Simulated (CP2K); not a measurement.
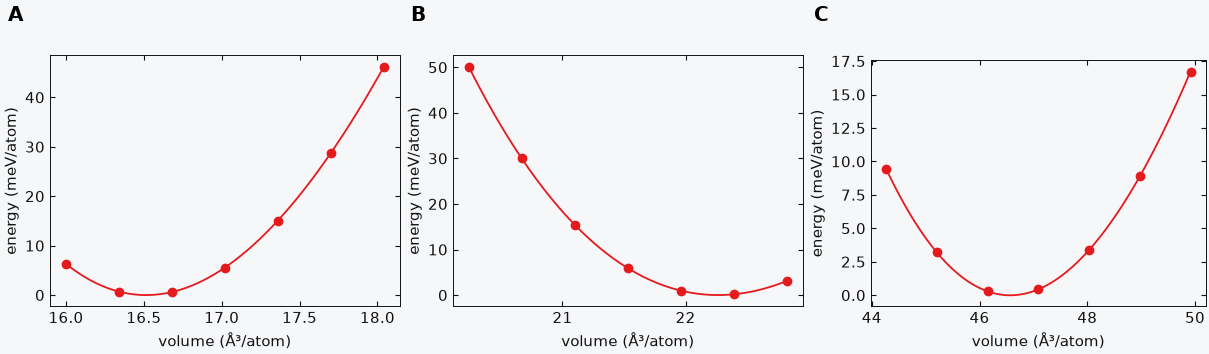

Each panel shows the energy against volume for one of these solids: As, R-3m (No. 166); SnTe, F-43m (No. 216); Ti, P6/mmm (No. 191).

How it was computed, with CP2K 2026.2: DFT in Gaussian orbitals with a plane-wave density, no spin polarisation; energies at scaled volumes of the given cell, shape and fractions fixed, counted from the fit's minimum, third-order Birch-Murnaghan fit. Level: PBEsol.

**Which panel belongs to which solid?**

A is Ti (energy from 0.60 meV/atom to 46.18 meV/atom, V0 16.51 Å³/atom, B0 120 GPa); B is As (energy from 0.17 meV/atom to 50.12 meV/atom, V0 22.26 Å³/atom, B0 74.1 GPa); C is SnTe (energy from 0.29 meV/atom to 16.71 meV/atom, V0 46.57 Å³/atom, B0 24.7 GPa).

For As, limits of the calculation: the atomic fractions, and in a volume scan the shape, are frozen while scaling, which makes layered, chain and framework solids too stiff.

For Ti, limits of the calculation: the atomic fractions, and in a volume scan the shape, are frozen while scaling, which makes layered, chain and framework solids too stiff.

Run times: 3 timed runs behind this (PBEsol equation of state; inputs of 2 to 3 atoms) took 65 s to 14 min of wall time each, on one thread of Arm Neoverse V2. The hosts were shared with other jobs, which can slow a run.
